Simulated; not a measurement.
# Calculations on PtSe2

### Scan

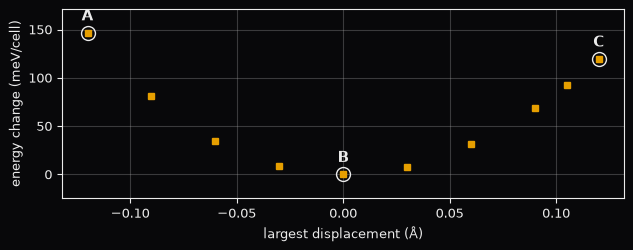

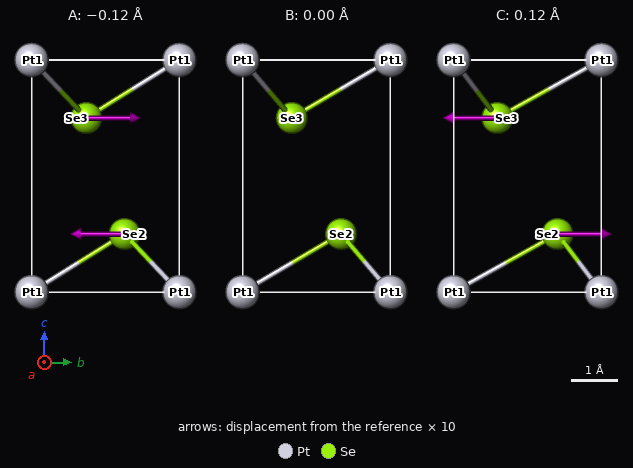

Energy scan for a crystal of PtSe₂ (P-3m1), in which a normal mode at the zone centre (one arbitrary combination within a set of 2 degenerate modes) is frozen in with the cell fixed, the amplitude being the largest displacement of an atom. The lettered frames are marked on the plot. A ball-and-stick model of the cell of the calculation, seen along the a axis. Purple arrows: displacements from the reference.

All numbers below come from an electronic-structure code, DFT PBE+D3(BJ), scalar-relativistic, plane waves, PAW. Settings: plane-wave cutoff 420 eV; k-point mesh 12 × 12 × 10; occupations gaussian; smearing width 0.15 eV; no spin polarisation. Energies (free energies at the smearing named) are counted from the cell as listed in its source, which wasn't relaxed.

**Describe the profile.**

The harmonic wavenumber of the mode is 179 cm⁻¹, a stable vibration. The lowest computed point lies at the amplitude 0.00 Å (0.0 meV/cell). At the ends of the scan the energy is 146.6 meV/cell (−0.12 Å) and 119.5 meV/cell (0.12 Å). The well is lopsided: at ±0.120 Å the energy is 1.2 times higher on the negative side. At the highest point the shortest interatomic distance is 2.39 Å, against 2.50 Å in the reference.

The computed points:

```tsv
largest displacement (Å)	energy change (meV/cell)
−0.120	146.6
−0.090	80.7
−0.060	35.1
−0.030	8.6
0.000	0.0
0.030	8.1
0.060	31.7
0.090	69.3
0.105	92.9
0.120	119.5
```

### Scan

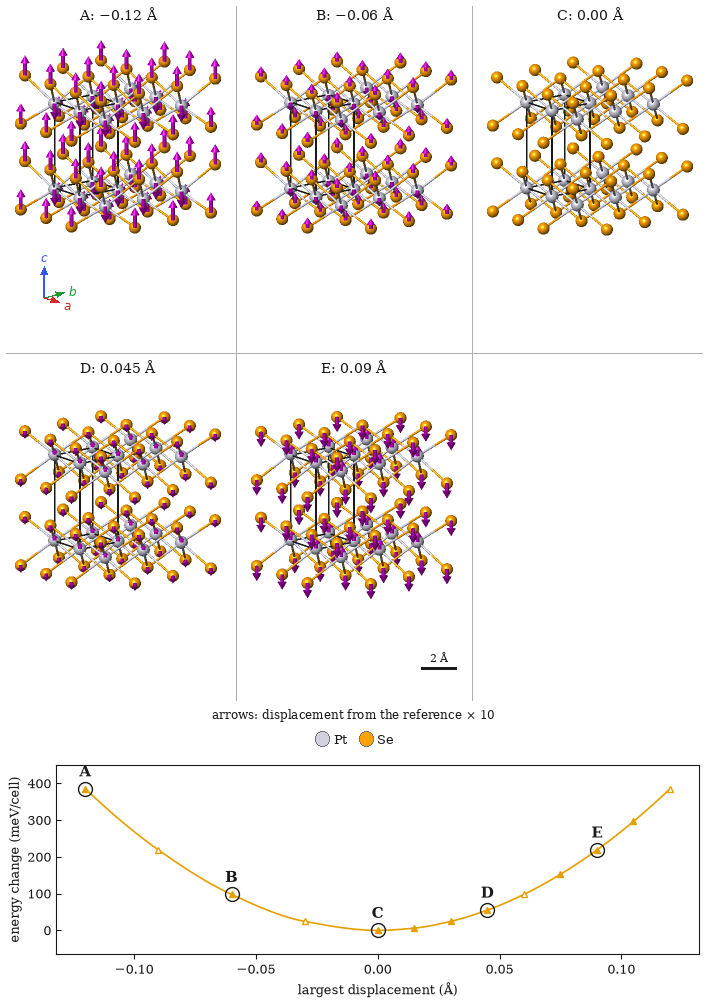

Solid PtSe2 (P-3m1): a normal mode at the zone centre is frozen in with the cell fixed, the amplitude being the largest displacement of an atom. The lettered frames are marked on the plot. Hollow markers are points alike by symmetry, not computed again. Style: ball-and-stick. Shown: the cell of the calculation, repeated 2 × 2 × 1 with one cell outlined, slightly off an axis. Purple arrows: displacements from the reference.

All numbers below come from an electronic-structure code, DFT PBE+D3(BJ), scalar-relativistic, plane waves, PAW. Settings: plane-wave cutoff 420 eV; k-point mesh 12 × 12 × 10; occupations gaussian; smearing width 0.15 eV; no spin polarisation. Energies (free energies at the smearing named) are counted from the cell as listed in its source, which wasn't relaxed.

**Describe the profile.**

The harmonic wavenumber of the mode is 228 cm⁻¹, a stable vibration. Of the computed points the lowest is at the amplitude 0.00 Å, 0 meV/cell. The well is symmetric. At the highest point the shortest interatomic distance is 2.39 Å, against 2.50 Å in the reference. The distortion takes the space group from P-3m1 to P3m1.

The computed points:

```tsv
largest displacement (Å)	energy change (meV/cell)
−0.120	385
−0.090	219
−0.060	98
−0.030	25
0.000	0
0.015	6
0.030	25
0.045	55
0.060	98
0.075	153
0.090	219
0.105	297
0.120	385
```

Points that are alike by symmetry were computed once.

### Vibrations

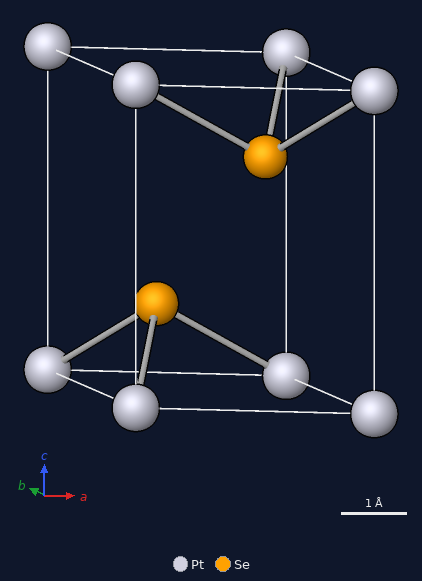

Normal modes of crystalline PtSe2, space group P-3m1 (No. 164), at the zone centre. A ball-and-stick model of the cell of the calculation, seen slightly off an axis.

Theory: DFT PBE+D3(BJ), scalar-relativistic, plane waves, PAW.

Input file:
```yaml
crystal:
  lattice:
    - [3.7240006046, 0.0, 0.0]
    - [-1.8620003023, 3.2250791273, 0.0]
    - [0.0, 0.0, 5.062]
  atoms:
    - { symbol: Pt, position: [0.0, 0.0, 0.0] }
    - { symbol: Se, position: [0.3333333333, 0.6666666667, 0.25] }
    - { symbol: Se, position: [0.6666666667, 0.3333333333, 0.75] }
basis:
  ecutwfc: 420
kpoints:
  mp_grid: { grid: [12, 12, 10] }
hamiltonian:
  xc: pbe
  dispersion: d3bj
scf:
  occupations: { method: gaussian, width: 0.15 }
output:
  eigenvalues: true
phonons:
  method: fd
  supercell: [1, 1, 1]
  amplitude: 0.02
  eigenvectors: true
  dielectric: false
```

Launched with:
```bash
dft run input.yaml --threads 2 --pin off --max-ram 5120MiB --backend cpu --events-out ev --progress --plain --runs-dir out
```

> List the optical modes.

The calculation's cell holds 3 atoms, so there are 6 optical modes, in 4 levels. The optical modes span E_g + A₁g + E_u + A₂u. No level is unstable.

```csv
level,symmetry,frequency (cm⁻¹),activity
1,E_g,179,Raman-active
2,A₁g,209,Raman-active
3,E_u,225,infrared-active
4,A₂u,228,infrared-active
```

In this calculation the crystal has no gap, so free carriers would screen its infrared response.

The modes drawn as arrows (one member of each degenerate set):

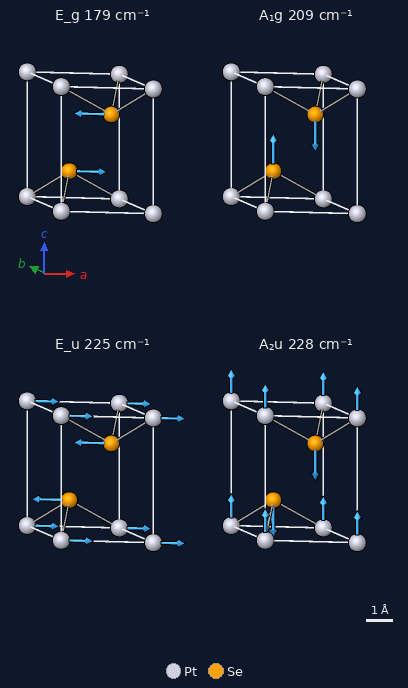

Wall time of the runs, where recorded: PBE+D3(BJ) single point (17 runs, 3 atoms), 5.3 to 17 s each; PBE+D3(BJ) phonon run, 73 s. They ran on 2 threads of Arm Neoverse V2. Each time covers all that its run computed. The hosts were shared with other jobs. The program was a development build.
